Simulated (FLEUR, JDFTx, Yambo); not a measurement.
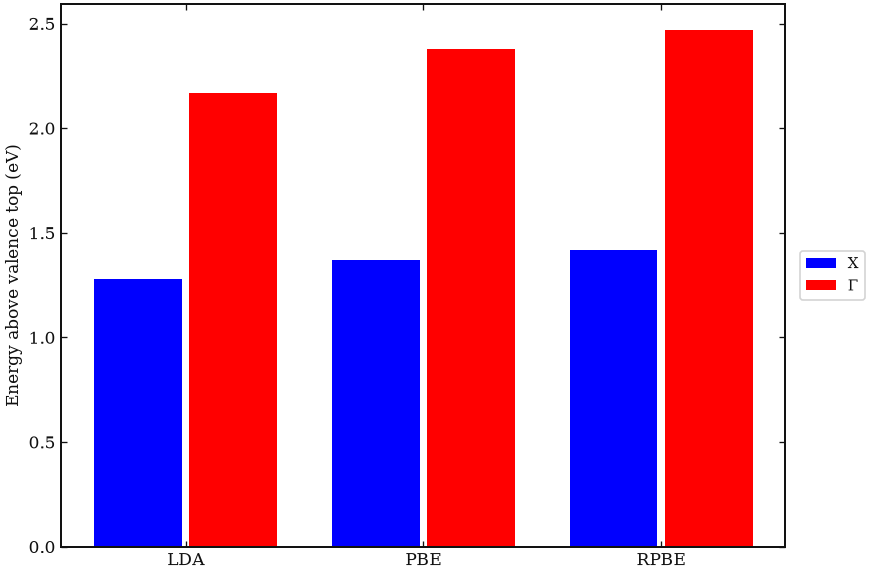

Lowest conduction level at each named k point, counted from the valence-band top at Γ, by several methods on one cell of zincblende AlAs, space group F-43m (No. 216), 2 atoms in the primitive cell, volume scaled by a factor 0.96; cubic a = 5.584 Å. All runs are without spin-orbit coupling and carry no moments.

```csv
method,program,X (eV),Γ (eV)
LDA,FLEUR,1.28,2.17
PBE,FLEUR,1.37,2.38
RPBE,JDFTx,1.42,2.47
```

> One method is left out: G0W0@PBE. Predict its row. It was run as: PBE, PseudoDojo 0.4 SR PBE stringent, 4×4×4 k mesh, 1415 eV cutoff, fixed occupations (Yambo), G0W0 with frequency dependence of W plasmon pole, bands in the response 43, bands in the self-energy 43, cutoff of the response matrix 8 Ry and cutoff of exchange and Vxc 104 Ry.

It starts from PBE, whose row gives 1.37 eV at X in another program. G0W0@PBE gives 1.70 eV at X and 3.12 eV at Γ, which is +0.33 eV from PBE at X.

> How do the methods rank at X?

From low to high: LDA 1.28, PBE 1.37, RPBE 1.42, G0W0@PBE 1.70 eV. Too close to rank are PBE against RPBE (different programs, potentials and cutoffs).

> Do the methods agree on which of these conduction levels is lowest?

Yes: all put it at X.

Settings. LDA: all-electron, 8×8×8 k mesh, Fermi-Dirac smearing of 0.05 eV (FLEUR MaX-R8.1 (later development tree)). PBE: all-electron, 8×8×8 k mesh, Fermi-Dirac smearing of 0.05 eV (FLEUR). RPBE: PseudoDojo-SR-PBE-0.5-standard, 8×8×8 k mesh, 1143 eV cutoff, Fermi-Dirac smearing of 0.05 eV (JDFTx).

These are four of the 11 methods that were run on this cell. The runs come from different programs and meshes, which adds differences of its own. Spin-orbit coupling is left out, which matters for As. LDA, GGA and most meta-GGA functionals understate gaps. RPBE: the potentials were made for another functional. G0W0@PBE: the k mesh is coarse, so the values aren't converged. G0W0@PBE: the screening block or the number of bands is too small for a converged GW gap. The GW values are at finite bands, cutoffs and mesh, short of the basis limit.

Wall-clock times with 2 atoms in the input: LDA equation of state in FLEUR, 74 s; PBE equation of state in FLEUR, 2.6 min. They ran on one thread of various Arm Neoverse and Intel Xeon processors. The hosts were shared with other jobs, which can slow a run.
